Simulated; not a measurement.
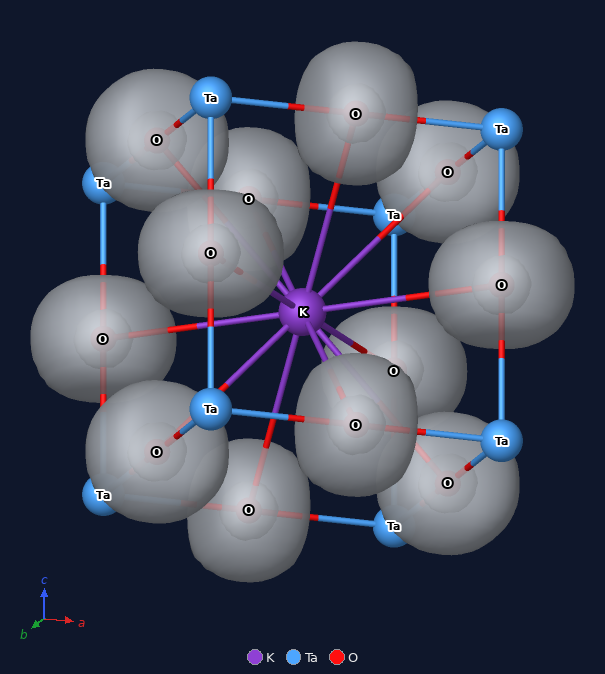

KTaO3. Isosurface of the ELF at 0.7 (grey), seen at an oblique angle. Only the valence region is drawn (cores and ρ < 0.01 e/Å³ removed). Sticks mark near contacts.

Space group P4/mmm; changed on purpose from its base cell (strain -0.025 along x and y, +0.025 along z, atoms carried along); computed pressure about 7 GPa in this cell.

Computed with DFT r2SCAN, scalar-relativistic, plane waves, PAW.

In a PAW calculation such maps are meaningful between the atoms, not at the nuclei.

Where are the electrons localised?

The ELF exceeds this value in three regions wrapped around O (the valence shell of each), counted in one cell of 5 atoms. Regions shared between cells count once. Profiles from the grid: Ta–O (1.94 Å): the ELF peaks at about 0.85 in the valence shell of O, 0.6 Å from its nucleus, and drops to about 0.20 between the two atoms: no localised pair shows between them. K–O (2.75 Å): the ELF is about 0.05 at the midpoint (a largely ionic contact).

Cost: the r2SCAN single point behind this (5 atoms in its input) took 12 s (wall time) on one thread of Arm Neoverse V1, with a peak memory of 0.47 GiB. The host was shared, so the time is rough. The program was a development build.
